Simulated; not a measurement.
System: HfS₂ (a slab or sheet, periodic in two directions).

Starting cell:
```xyz
3
Lattice="3.6179 0.0000 0.0000 -1.8089 3.1332 0.0000 0.0000 0.0000 31.8256" Properties=species:S:1:pos:R:3 pbc="T T T"
S     1.8090    1.0444   14.4571
Hf    0.0000    0.0000   15.9128
S     0.0000    2.0888   17.3685
```

Method: a free-standing sheet under strain in its plane, atoms relaxed at each strain, energy counts from the given unstrained cell, the sheet is isolated along c, plane waves with PAW datasets, Γ-centred k mesh. Level: PBE with D3(BJ), no spin polarisation.

```json
{"setting": "wave cutoff", "value": "420 eV"}
{"setting": "k mesh", "value": "12×12×1"}
{"setting": "occupations", "value": "Gaussian"}
{"setting": "smearing width", "value": "0.02 eV"}
{"setting": "boundary", "value": "isolated"}
{"setting": "strain kind", "value": "along y"}
```

Describe the result: the energy change against strain. The strain takes the values −2, 0, 2, 5 %.

The energy rises on both sides of the starting structure, which is therefore the lowest of these points. The energy change is 11.95 meV/cell at strain −2 % and 67.98 meV/cell at 5 %; the lowest computed point is at strain 0 % (0.00 meV/cell), and no other minimum shows.

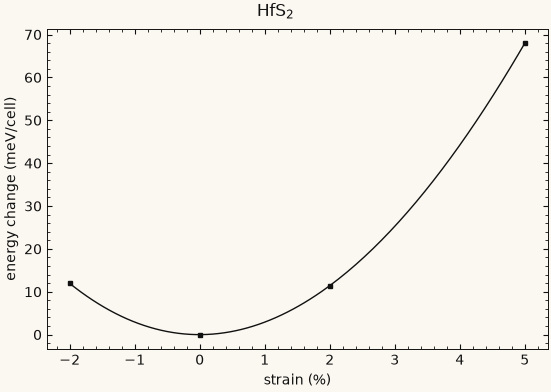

Wall-clock times with 3 atoms in the input: PBE+D3(BJ) cell relaxation, 2.6 min; PBE+D3(BJ) relaxation (3 runs), 3.5 to 4.8 min each. They ran on one thread of Intel Xeon at 2.5 GHz (Skylake/Cascade Lake). This isn't a like-for-like benchmark. The hosts were shared, so the times are rough. The program was a development build.
